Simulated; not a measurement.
Consider SiO$_{2}$.

```
Si O
1.0
     4.91656    0.00000    0.00000
    -2.45828    4.25786    0.00000
     0.00000    0.00000    5.43163
Si O
3 6
Direct
  0.46880 0.00000 0.66667
  0.53120 0.53120 0.00000
  0.00000 0.46880 0.33333
  0.73144 0.14454 0.45218
  0.85546 0.58690 0.11885
  0.41310 0.26856 0.78551
  0.26856 0.41310 0.21449
  0.58690 0.85546 0.88115
  0.14454 0.73144 0.54782
```

Space group P3₂21; a cell that goes back to a database of computed crystals (as listed there, or changed since), not necessarily the ambient phase.

Method: Kohn-Sham DFT of a periodic cell, r2SCAN, built-in PAW.

> What can the converged valence pseudo-density and electron localisation function tell about the bonding?

Si–O (1.62 Å): ρ at the midpoint is about 1.3 e/Å³; the ELF peaks at about 0.85 between the atoms (a shared but strongly polarised pair).

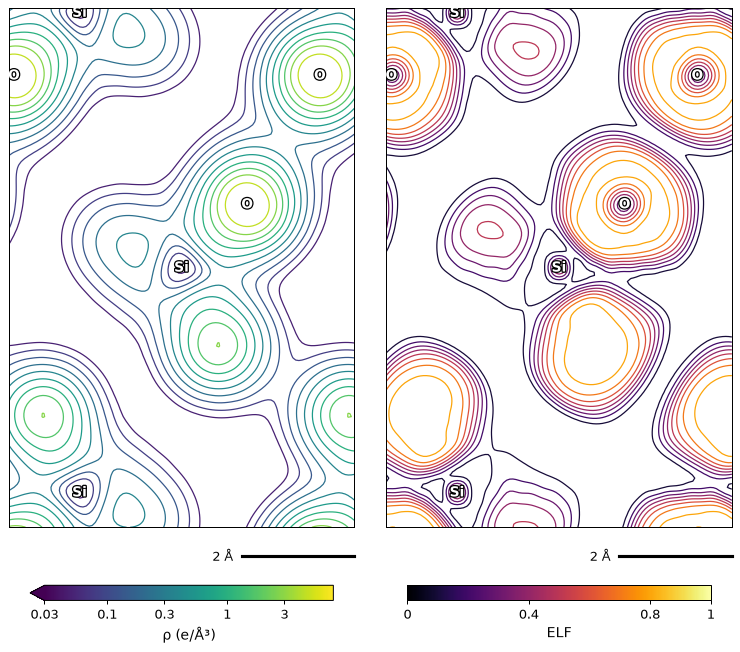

Computed valence pseudo-density and electron localisation function on the (110) plane of the conventional cell, in this order. Atoms just off the plane (O, 0.5 Å away) can leave unmarked features too.

In a PAW calculation such maps are meaningful between the atoms, not at the nuclei.

The r2SCAN band structure behind this (9 atoms in its input) took 52 s of wall time on 4 threads of Arm Neoverse N1, with a peak memory of 0.79 GiB. Command: `dft run input.yaml --threads 4 --pin off --max-ram 11264MiB --backend cpu --events-out ev --progress --plain --runs-dir out`. The host was shared, and the program was a development build.
